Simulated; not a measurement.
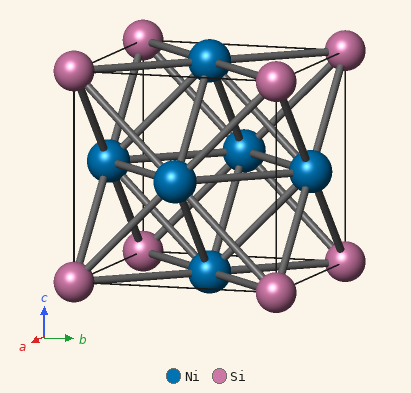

SiNi3, Cu₃Au (L1₂) type, space group Pm-3m (No. 221), a = 3.542 Å, b = 3.542 Å, c = 3.542 Å, α = 90.00°, β = 90.00°, γ = 90.00°. We look at a ball-and-stick model of the crystal slightly off an axis. The parallelepiped is the conventional unit cell. This one geometry was run with six functionals. The cell is a structure as deposited in the Crystallography Open Database.

Alike in all runs: unnamed code; potentials built-in PAW; cutoff 420 eV; k mesh 4 × 4 × 4 on the run's cell of 4 atoms; occupations fermi-dirac, width 0.05 eV; collinear spin, ferromagnetic start; no spin-orbit coupling. All runs are metallic.

| level | pressure (GPa) |
| --- | --- |
| PBE | -5.9 |
| RPBE | ? |
| revPBE | -2.6 |
| LDA | -20.1 |
| BLYP | 3.5 |
| PBEsol | -14.1 |

> What does RPBE give?

Pressure -1.3 GPa. That is between revPBE and BLYP in pressure.

> Order the levels by the equilibrium volume that these pressures point to, smallest first.

LDA (-20.1 GPa), PBEsol (-14.1 GPa), PBE (-5.9 GPa), revPBE (-2.6 GPa), RPBE (-1.3 GPa), BLYP (3.5 GPa). A higher pressure at one volume points to a larger equilibrium volume, as long as the bulk moduli are alike; rows a few tenths of a GPa apart can't be told apart.

Caveat: the k mesh is coarse (spacing up to 0.44 Å⁻¹), so the values aren't converged.

Wall time of the runs with 4 atoms in the input: PBE band structure, 3.6 s; PBEsol band structure, 3.7 s; BLYP band structure, 3.7 s; RPBE band structure, 3.7 s; LDA band structure, 4.7 s; revPBE band structure, 5.2 s. They ran on 2 threads of Intel Xeon Platinum 8488C (Sapphire Rapids). The times give a sense of scale, and aren't a controlled comparison. The hosts were shared with other jobs. The program was a development build.
